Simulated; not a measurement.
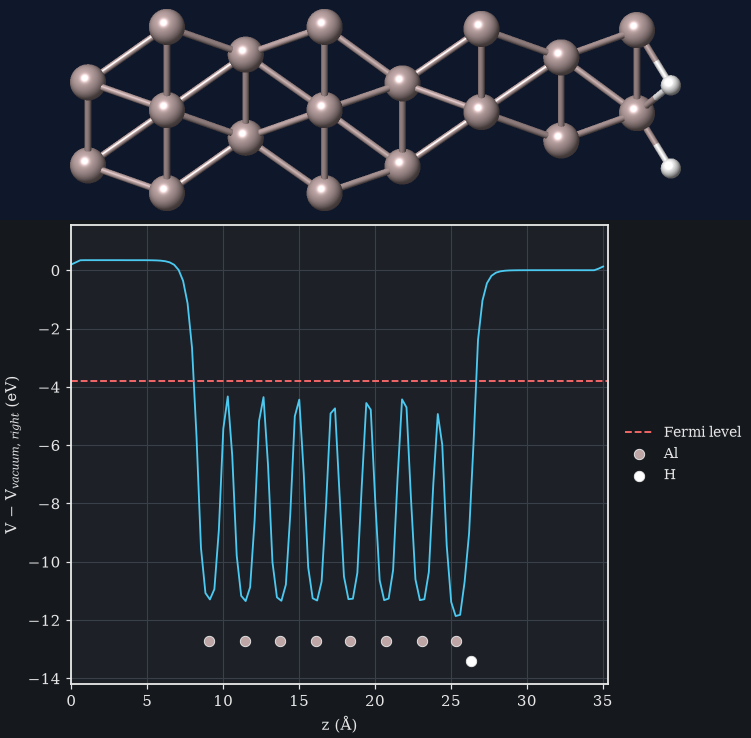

Plane-averaged electrostatic potential energy of an electron across the slab; circles at the bottom mark the heights of the atoms (positions after relaxation). The structure is drawn too.

The input:

```
crystal:
  lattice:
    - [2.8362844922, 0.0, 0.0]
    - [-1.4181422461, 2.4562944226, 0.0]
    - [0.0, 0.0, 35.3137615421]
  atoms:
    - { symbol: Al, position: [0.3333333333, 0.6666666667, 0.2406993656] }
    - { symbol: Al, position: [0.0, 0.0, 0.3066945262] }
    - { symbol: Al, position: [0.6666666667, 0.3333333333, 0.3726896867] }
    - { symbol: Al, position: [0.0, 0.0, 0.4386848473] }
    - { symbol: Al, position: [0.3333333333, 0.6666666667, 0.5041562492] }
    - { symbol: Al, position: [0.0, 0.0, 0.5704373706] }
    - { symbol: Al, position: [0.6666666667, 0.3333333333, 0.6367922409] }
    - { symbol: Al, position: [0.0, 0.0, 0.7041304592] }
    - { symbol: H, position: [0.5, 1.0, 0.7199882997] }
basis:
  ecutwfc: 420
kpoints:
  mp_grid: { grid: [12, 12, 1] }
hamiltonian:
  xc: pbesol
scf:
  occupations: { method: gaussian, width: 0.1 }
output:
  forces: true
  eigenvalues: true
  write_density: true
  write_potential: true
  elf: true
  volumetric_format: npy
relax:
  adjacent_minimum: "off"
  f_tol: 0.03
  max_steps: 70
  constraints: [{ sites: [0, 1, 2, 3] }]
efield:
  axis: 3
  dipole_correction: true
  ramp_width: 0.04
```

Run as:
```bash
dft run input.yaml --threads 2 --pin off --max-ram 5120MiB --backend cpu --events-out ev --progress --plain --runs-dir out
```

Question: Read off the work function of each face.

Answer: The work function is 3.79 eV at the right face and 4.13 eV at the left.

Question: Do the two faces differ, and what does that say about the slab's dipole?

Answer: The vacuum levels differ by 0.34 eV, so the slab carries a dipole along its normal.

The PBEsol relaxation behind this (9 atoms in its input) took 2.3 min on 2 threads of Intel Xeon at 2.7 GHz, with a peak memory of 0.59 GiB. The host was shared, and the program was a development build.
